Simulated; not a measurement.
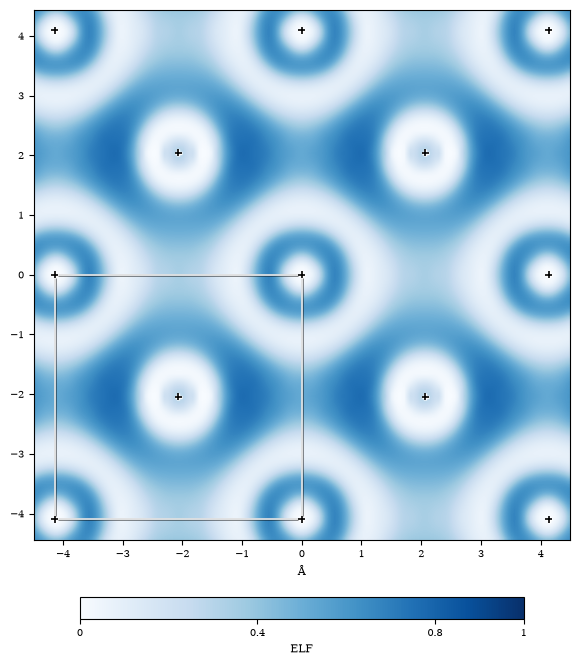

The ELF on a plane through atoms (crosses mark nuclei in the plane).

The calculation used DFT, PBEsol, PAW with the program's default frozen-core files, scalar-relativistic.

Candidates:
A. AlN, a = 3.11 Å, b = 3.11 Å, c = 4.98 Å, α = 90.00°, β = 90.00°, γ = 120.00°. Space group P6₃mc.
B. TiAl, a = 2.89 Å, b = 2.89 Å, c = 4.14 Å, α = 90.00°, β = 90.00°, γ = 90.00°. Space group P4/mmm; computed pressure about −9 GPa in this cell; computed without spin polarisation.
C. TiS2, a = 3.40 Å, b = 3.41 Å, c = 5.70 Å, α = 90.57°, β = 90.21°, γ = 119.57°. Space group P-1; changed on purpose from its base cell (equal xy, yz and zx shear strains of +1 %, PAW files); not relaxed (largest force 0.3 eV/Å); computed pressure about −4 GPa in this cell; computed without spin polarisation.

### Which system is this?

Candidate B: TiAl on the (110) plane of the conventional cell, which holds Ti and Al. Ti–Al (2.91 Å): the ELF is about 0.40 at the midpoint.

Run times: 3 timed runs behind this (inputs of 2 to 4 atoms) took 8.2 to 50 s of wall time each, on one thread of various Arm Neoverse processors. The hosts were shared, and the program was a development build.
